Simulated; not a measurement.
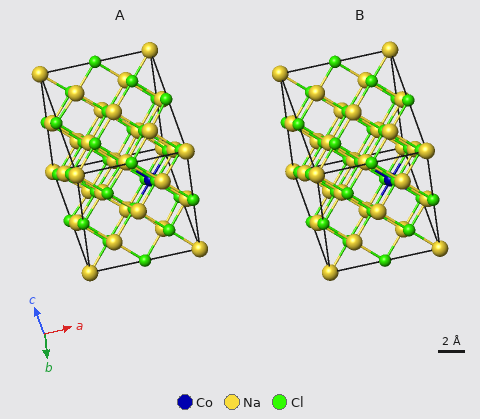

Two geometries of a defect cell of composition Na15CoCl16, drawn at one scale. One is the start of a relaxation, the other its converged end. The picture is a ball-and-stick view of the cell of the calculation (origin shifted), seen from a free direction.

The calculation used an electronic-structure code, DFT PBE, scalar-relativistic, plane waves, PAW. (plane-wave cutoff 420 eV; k-point mesh 2 × 2 × 2; occupations gaussian; smearing width 0.01 eV; mesh shifted by (0.5, 0.5, 0.5); collinear spin; atoms relaxed in a fixed cell; force threshold 0.025 eV/Å; at most 45 steps)

Question: Which of the two is the end point?

Answer: Structure A is the relaxed one. Case: Co on a Na site (a), charge +0, atoms relaxed at the host's cell. The energy falls by 0.276 eV per cell of the calculation in 2 geometry steps. The largest force component goes from 0.44 to 0.019 eV/Å. The largest moves, 0.19 Å, are those of Cl atoms. Largest moves by element: Cl 0.19 Å, Na 0.06 Å. Co stays in place. The cell stays as it was. Near-neighbour distances that change, for instance: Cl–Co 2.846 → 2.652 Å, Cl–Na 2.846 → 3.041 Å, Cl–Na 2.846 → 2.887 Å, Cl–Na 2.846 → 2.810 Å. Among the angles between lasting bonds that change: Na–Cl–Na 180.0° → 173.7°, Cl–Na–Cl 90.0° → 83.7°, Cl–Na–Cl 90.0° → 93.9°. Cost: 67 s on 4 threads of Arm Neoverse V1 (shared host), peak memory 2.4 GiB.
